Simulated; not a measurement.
**What a change does: single-point calculation on Mo**

System: Mo (Im-3m, 1 atom in the cell).
Method of run 1: DFT, PBEsol, plane waves, PAW, Ueff = 3 eV on Mo d, no spin polarisation.

The structure derives from an entry of the Crystallography Open Database. Text and figures count atoms from 1; the logs count them from 0 in places.

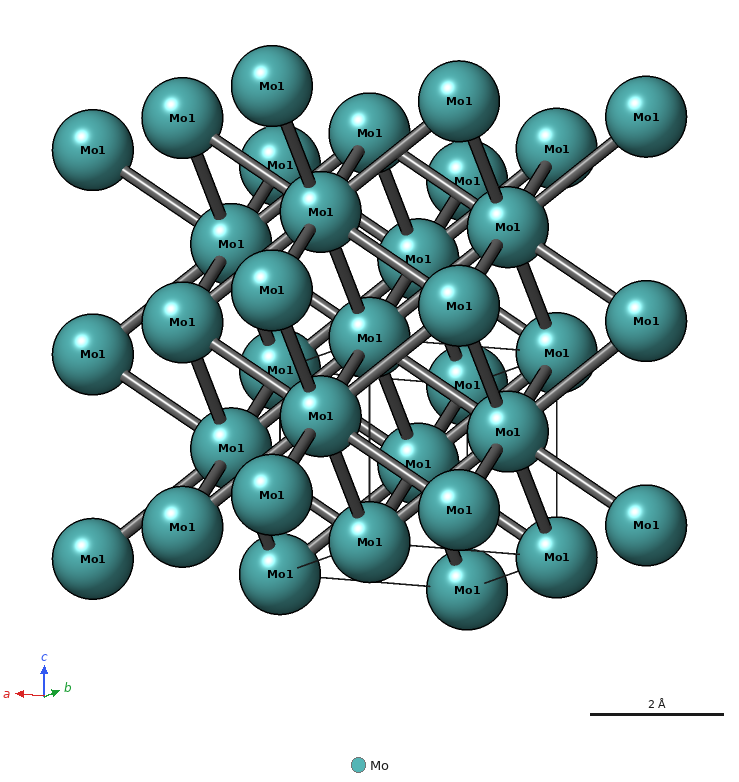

**Figure 1.** The structure (ball-and-stick view of the cell 2 times as large as that of the calculation, set on its symmetry axes, repeated 2 × 2 × 2, seen at an oblique angle; atoms are numbered from 1 in the order of the input). An atom can appear more than once, as a periodic image.

## The input, run 1
```yaml
crystal:
  lattice:
    - [2.7100592321, 0.0, 0.0]
    - [0.0, 4.4255081942, 0.0]
    - [0.9033530774, 2.2127540971, 1.2775341736]
  atoms:
    - { symbol: Mo, position: [0.0, 0.0, 0.0] }
basis:
  ecutwfc: 420
kpoints:
  mp_grid: { grid: [13, 8, 26] }
hamiltonian:
  xc: pbesol
  hubbard: { sites: [{ species: Mo, l: d, u_eff: 3.0 }], double_counting: amf }
scf:
  occupations: { method: gaussian, width: 0.1 }
  initial_density: { chi_scale: 0.0 }
output:
  forces: true
  eigenvalues: true
  stress: true
```

Command:
```bash
dft run input.yaml --threads 2 --pin off --max-ram 5120MiB --backend cpu --events-out ev --progress --plain --runs-dir out
```

Hardware: 2 threads of Arm Neoverse N1, 24 GiB of memory available, shared host.

## Output, shortened to warnings, some set-up lines, iterations and results (run 1)
```
Warning: crystal.symmetry: narrowed to the stabiliser of the k-point mesh — unitary ops 48 → 2; excluded 46 operations that carry a point of the 13×8×26 mesh (shift [0, 0, 0]) off the mesh (the run samples exactly the mesh kpoints.mp_grid names, as under crystal.symmetry.detect: false, and its converged state has the mesh's symmetry, not the crystal's; ε∞, the Born charges and the force constants …
Basis set: ecut = 420 eV, 321 PW (Γ), exchange–correlation on 40×60×40 points (8 copies of the dense FFT grid, shifted against one another)
Symmetry: 2 space group operations
k-points: 1354 of 2704
Initial density: superposition of atomic densities (chi_scale 0, normalization cell)
[...]
SCF iter   1: F=—  HF=-4898.177864 eV  |F-HF|=—  |Δ(HF+E_count)|=         —  Δρ=1.11e-1  dr2=1.86e0  ethr=3.10e-3  ⟨swp⟩=5.0  Hψ=82212  notcnv=0
SCF iter   2: F=—  HF=-4897.528894 eV  |F-HF|=—  |Δ(HF+E_count)|=   6.49e-1  Δρ=3.36e-2  dr2=5.66e-2  ethr=3.10e-3  ⟨swp⟩=2.1  Hψ=39421  notcnv=0  defer=73
SCF iter   3: F=—  HF=-4897.539021 eV  |F-HF|=—  |Δ(HF+E_count)|=   1.01e-2  Δρ=1.51e-2  dr2=1.06e-2  ethr=4.05e-4  ⟨swp⟩=1.0  Hψ=15462  notcnv=0  defer=73
SCF iter   4: F=—  HF=-4897.548066 eV  |F-HF|=—  |Δ(HF+E_count)|=   9.04e-3  Δρ=1.53e-3  dr2=1.25e-4  ethr=7.57e-5  ⟨swp⟩=1.0  Hψ=14821  notcnv=0  defer=73
SCF iter   5: F=—  HF=-4897.548417 eV  |F-HF|=—  |Δ(HF+E_count)|=   3.51e-4  Δρ=1.25e-4  dr2=9.64e-7  ethr=8.91e-7  ⟨swp⟩=2.4  Hψ=26395  notcnv=0  defer=73
SCF iter   6: F=—  HF=-4897.548418 eV  |F-HF|=—  |Δ(HF+E_count)|=   6.76e-7  Δρ=2.98e-5  dr2=6.33e-8  ethr=7.14e-10  ⟨swp⟩=5.8  Hψ=74542  notcnv=0
SCF iter   7: F=-4897.548418 eV  HF=-4897.548418 eV  |F-HF|=3.58e-9  |Δ(HF+E_count)|=   4.51e-8  Δρ=9.72e-6  dr2=6.12e-9  ethr=4.52e-10  ⟨swp⟩=2.1  Hψ=51483  notcnv=0
SCF 1 converged in 7 iterations: F = -4897.548418 eV  dr2 = 6.12e-9
SCF converged after 7 iterations
Free energy (F): -4897.548418 eV
Harris-Foulkes:  -4897.548418 eV  (|F-HF|=3.58e-9)
Internal energy: -4897.545709 eV  (E = F + TS)
E sigma→0 (E₀):  -4897.547064 eV
Entropy (-TS):   -0.002709 eV (-2.709 meV/atom)
Fermi energy:    21.468426 eV
--- Per-component energies (eV) ---
  E_band       = -49.749958
  E_kinetic    = 441.724959
  E_local      = -770.705752  (includes V_loc(G=0)·N_el)
  E_nonlocal   = 144.533945
  E_hartree    = 254.517144
  E_xc         = -182.759668
  E_vxc        = -228.941119  (∫ρ·V_xc dr)
  E_hubbard    = -0.105890  (on-site DFT+U / exact-exchange correction)
  E_vhub       = -0.211786  (the Hubbard potential's part of the band-sum identity)
  E_paw        = -3143.842427  (= ΣΔE_a)
  E_vpaw       = -145.184275  (= ΣTr[D̂ρ^β])
  E_aug_tail   = 0.000041  (compensation charges beyond the density's cutoff)
  E_ewald      = -1641.117361
  E_core_change = 0.209299  (= ΣΔE_core)
  E_smearing   = -0.002709  (= −TS)
  E_closure    = 0.000000  (closes the sum)
  Σ components = -4897.548418   (vs F -4897.548418, Δ=0.00e0)
DFT+U double counting: amf (around mean field; hamiltonian.hubbard.double_counting)
--- Forces (eV/Å), atoms counted from 1 ---
  atom   1  Mo     0.00000000     0.00000000     0.00000000
  max |Σ_I F_I| component: 0.00e0 eV/Å
--- Stress (GPa, compression-positive) ---
        1.831378       0.167308       0.125341
        0.167307       1.926187      -0.054347
        0.125343      -0.054346       2.268766
  P = ⅓ Tr σ = 2.0088 GPa (20.088 kbar)
Occupation matrices written to [file]
```

For run 2 the input was changed thus:
```diff
-  hubbard: { sites: [{ species: Mo, l: d, u_eff: 3.0 }], double_counting: amf }
-  initial_density: { chi_scale: 0.0 }
```

What does this change do to the results?

The total energies belong to different models, so their difference says nothing on which is more stable or more accurate. The pressure goes from 2.01 to 0.14 GPa. The SCF takes 6 iterations against 7. On the same kind of shared host run 2 took about 0.51 times as long. The two runs start from different initial densities, which also moves the count.

## Output, shortened to warnings, some set-up lines, iterations and results (run 2)
```
Warning: crystal.symmetry: narrowed to the stabiliser of the k-point mesh — unitary ops 48 → 2; excluded 46 operations that carry a point of the 13×8×26 mesh (shift [0, 0, 0]) off the mesh (the run samples exactly the mesh kpoints.mp_grid names, as under crystal.symmetry.detect: false, and its converged state has the mesh's symmetry, not the crystal's; ε∞, the Born charges and the force constants …
Basis set: ecut = 420 eV, 321 PW (Γ), exchange–correlation on 40×60×40 points (8 copies of the dense FFT grid, shifted against one another)
Symmetry: 2 space group operations
k-points: 1354 of 2704
Initial density: superposition of atomic densities (neutral atoms: chi_scale 0, normalization atom), corrected by the library's trained network
[...]
SCF iter   1: F=—  HF=-4897.474622 eV  |F-HF|=—  |Δ(HF+E_count)|=         —  Δρ=6.52e-3  dr2=4.48e-3  ethr=1.77e-3  ⟨swp⟩=5.0  Hψ=87172  notcnv=0
SCF iter   2: F=—  HF=-4897.473077 eV  |F-HF|=—  |Δ(HF+E_count)|=   1.55e-3  Δρ=2.42e-3  dr2=2.49e-4  ethr=3.20e-5  ⟨swp⟩=2.3  Hψ=31993  notcnv=0
SCF iter   3: F=—  HF=-4897.473044 eV  |F-HF|=—  |Δ(HF+E_count)|=   3.26e-5  Δρ=9.43e-4  dr2=3.61e-5  ethr=1.78e-6  ⟨swp⟩=1.0  Hψ=14803  notcnv=0
SCF iter   4: F=—  HF=-4897.473043 eV  |F-HF|=—  |Δ(HF+E_count)|=   1.59e-6  Δρ=4.75e-5  dr2=1.07e-7  ethr=2.58e-7  ⟨swp⟩=1.1  Hψ=15873  notcnv=0
SCF iter   5: F=-4897.473043 eV  HF=-4897.473043 eV  |F-HF|=1.03e-9  |Δ(HF+E_count)|=   7.69e-8  Δρ=8.97e-6  dr2=5.36e-9  ethr=7.67e-10  ⟨swp⟩=2.2  Hψ=22540  notcnv=0
SCF iter   6: F=-4897.473043 eV  HF=-4897.473043 eV  |F-HF|=1.27e-11  |Δ(HF+E_count)|=  4.82e-10  Δρ=8.64e-7  dr2=2.94e-11  ethr=3.83e-11  ⟨swp⟩=1.4  Hψ=46979  notcnv=0
SCF 1 converged in 6 iterations: F = -4897.473043 eV  dr2 = 2.94e-11
SCF converged after 6 iterations
Free energy (F): -4897.473043 eV
Harris-Foulkes:  -4897.473043 eV  (|F-HF|=1.27e-11)
Internal energy: -4897.470150 eV  (E = F + TS)
E sigma→0 (E₀):  -4897.471596 eV
Entropy (-TS):   -0.002893 eV (-2.893 meV/atom)
Fermi energy:    21.490109 eV
--- Per-component energies (eV) ---
  E_band       = -49.721245
  E_kinetic    = 441.614585
  E_local      = -770.518231  (includes V_loc(G=0)·N_el)
  E_nonlocal   = 144.538192
  E_hartree    = 254.356060
  E_xc         = -182.722152
  E_vxc        = -228.893429  (∫ρ·V_xc dr)
  E_paw        = -3143.830583  (= ΣΔE_a)
  E_vpaw       = -145.174658  (= ΣTr[D̂ρ^β])
  E_aug_tail   = 0.000041  (compensation charges beyond the density's cutoff)
  E_ewald      = -1641.117361
  E_core_change = 0.209299  (= ΣΔE_core)
  E_smearing   = -0.002893  (= −TS)
  E_closure    = 0.000000  (closes the sum)
  Σ components = -4897.473043   (vs F -4897.473043, Δ=0.00e0)
--- Forces (eV/Å), atoms counted from 1 ---
  atom   1  Mo     0.00000000     0.00000000     0.00000000
  max |Σ_I F_I| component: 0.00e0 eV/Å
--- Stress (GPa, compression-positive) ---
       -0.113736       0.097894       0.158156
        0.097894       0.232122       0.041466
        0.158156       0.041466       0.296998
  P = ⅓ Tr σ = 0.1385 GPa (1.385 kbar)
```

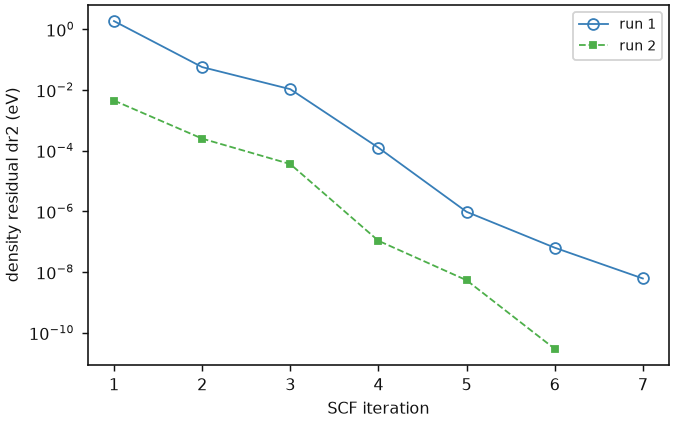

**Figure 2.** Convergence of the two runs: density residual dr2 against the SCF iteration. Run 1 takes 7 iterations in all, and run 2 takes 6.

## The two runs side by side

| quantity | run 1 | run 2 |
| --- | --- | --- |
| outcome | converged | converged |
| free energy per atom (eV) | −4897.5484 | −4897.4730 |
| energy per atom, smearing taken to zero (eV) | −4897.5471 | −4897.4716 |
| gap on the mesh (eV) | 0.00 | 0.00 |
| pressure (GPa) | 2.01 | 0.14 |
| largest force (eV/Å) | 0.000 | 0.000 |
| SCF iterations | 7 | 6 |
| irreducible k-points | 1354 | 1354 |
| plane waves at Γ | 321 | 321 |
| wall time (shared host) | 23 s | 12 s |

For both runs: Warnings: the k-point mesh lowers the symmetry that the run can use.
